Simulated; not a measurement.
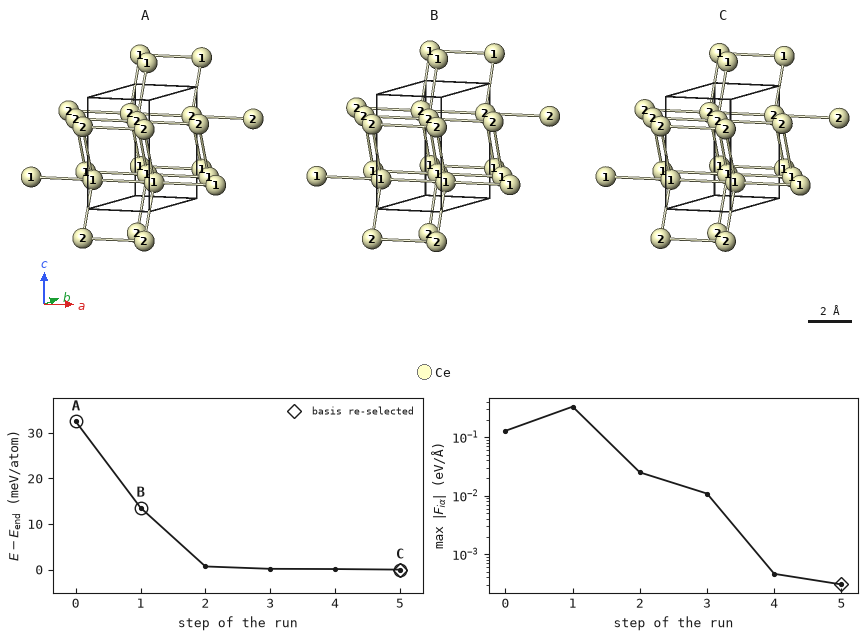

Frames of a relaxation of a crystal of Ce (set up in Cmcm), marked on the history of the run. The picture is a ball-and-stick view of the conventional cell (2 times the calculation's cell), seen slightly off an axis. Lengths and directions refer to the drawn axes.

The calculation used DFT, PAW plane waves, PBE.

The input:
```yaml
crystal:
  lattice:
    - [1.547, 3.0035, 0.0]
    - [1.547, -3.0035, 0.0]
    - [0.0, 0.0, -5.246]
  atoms:
    - { symbol: Ce, position: [0.105, 0.895, 0.75] }
    - { symbol: Ce, position: [0.895, 0.105, 0.25] }
  symmetry: { tolerance: 0.0003 }
kpoints:
  mp_grid: { grid: [6, 6, 4], shift: [0, 0, 0] }
magnetization:
  spin_polarized: false
scf:
  occupations: { method: fermi_dirac }
hamiltonian:
  pseudopotentials: { kind: paw }
  xc: pbe
basis:
  ecutwfc: 420
output:
  forces: true
  stress: true
  eigenvalues: true
  write_density: true
  write_potential: true
  elf: true
  volumetric_format: npy
relax:
  max_steps: 40
  cell: {}
```

Launched with:
```bash
dft run input.yaml --threads 1 --pin off --max-ram 2560MiB --backend cpu --events-out ev --progress --plain --runs-dir out
```

**What happens along the run?**

The energy falls by 32.5 meV per atom in 4 accepted moves (5 points after the start). Largest force component: 0.13 eV/Å at the start, 0.0003 eV/Å at the end. Pressure: 3.90 GPa at the start and 0.00 GPa at the end. The SCF was repeated once at an unchanged geometry on a basis and grid sized afresh for the cell, which shifted the energy by 0.1 meV per atom at most. The largest moves relative to the cell, 0.019 Å, are those of Ce1 and Ce2. Ce1 goes along −b. The drawn cell changes as follows: a 3.094 → 3.259 Å (+5.3 %), b 6.007 → 6.179 Å (+2.9 %), c 5.246 → 5.286 Å (+0.8 %); the volume changes by +9.2 %. Some distances before and after: Ce1–Ce1 3.094 → 3.259 Å, Ce1–Ce1 (another image) 3.378 → 3.493 Å, Ce1–Ce2 3.508 → 3.604 Å, Ce1–Ce2 (another image) 2.911 → 2.928 Å. The space group stays Cmcm (No. 63). Cost: 14 s on 1 thread of Intel(R) Xeon(R) 6975P-C (Granite Rapids) (shared host), peak memory 0.53 GiB. From step 0 to 1: Ce atoms move most (0.08 Å), volume +10.5 %, energy −18.9 meV per atom. From step 1 to 5: Ce atoms move most (0.06 Å), volume −1.2 %, energy −13.6 meV per atom.

| step | E − E(0), meV/atom | largest force component, eV/Å | pressure, GPa | volume, Å³/atom | note |
| --- | --- | --- | --- | --- | --- |
| 0 | 0.00 | 0.1283 | 3.90 | 24.375 |  |
| 1 | -18.94 | 0.3324 | -0.81 | 26.945 |  |
| 2 | -31.82 | 0.0250 | 0.05 | 26.534 |  |
| 3 | -32.34 | 0.0108 | 0.00 | 26.614 |  |
| 4 | -32.39 | 0.0005 | 0.01 | 26.613 |  |
| 5 | -32.52 | 0.0003 | 0.00 | 26.613 | same geometry, new basis |

Limits of the set-up: 4f states are treated without a Hubbard U.
